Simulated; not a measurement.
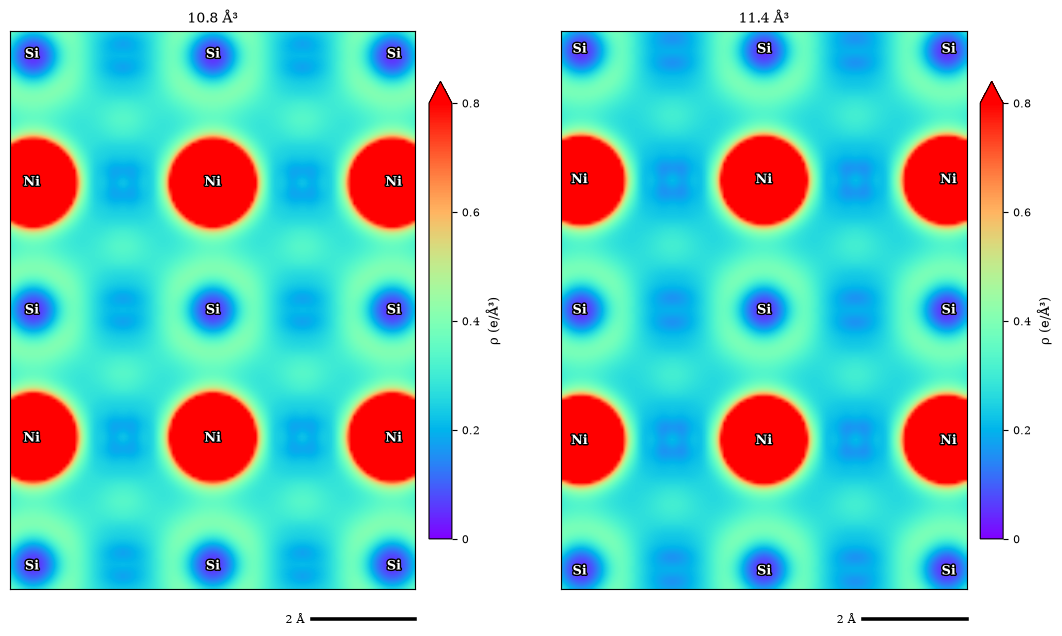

SiNi3. The valence charge density (pseudo) of cells scaled evenly to different volumes (given per atom above each panel), on the (110) plane of each (indices in the axes of the cell below), at one length scale and on one colour scale.

Computed without spin polarisation.

All numbers below come from an electronic-structure code, DFT PBE, scalar-relativistic, plane waves, PAW.

Core electrons are frozen (PAW), and the valence fields are smoothed inside the atomic spheres.

The largest cell:

```
CELL_PARAMETERS angstrom
3.57504 0.00000 0.00000
0.00000 3.57504 0.00000
0.00000 0.00000 3.57504
ATOMIC_POSITIONS crystal
Si 0.00000 0.00000 0.00000
Ni 0.00000 0.50000 0.50000
Ni 0.50000 0.00000 0.50000
Ni 0.50000 0.50000 0.00000
```

| volume (Å³/atom) | Si–Ni contact in the plane (Å) | ρ at its midpoint (e/Å³) | pressure (GPa) | 
| --- | --- | --- | --- |
| 10.78 | 2.479 | 0.360 | 0.0 | 
| 11.11 | 2.505 | ? | ? | 
| 11.42 | 2.528 | 0.332 | −10.8 | 

### What values belong in the row with question marks?

Over the known rows ln ρ falls by 1.65 per Å of Si–Ni distance (the line through the two), which gives 0.345 e/Å³ at 2.505 Å; the calculation gives 0.345 e/Å³. For the pressure, a straight line in volume between the neighbouring rows gives −5.6 GPa; the calculation gives −6.0, lower because pressure rises ever faster on compression.

Run times: 3 timed runs behind this (PBE single point; inputs of 4 atoms) took 4 to 31 s of wall time each, on one thread of Intel Xeon 6975P-C (Granite Rapids) or Intel Xeon Platinum 8581C (Emerald Rapids). Launch command: `dft run input.yaml --threads 1 --pin off --max-ram 2560MiB --backend cpu --events-out ev --progress --plain --runs-dir out`. The hosts were shared with other jobs. The program was a development build.
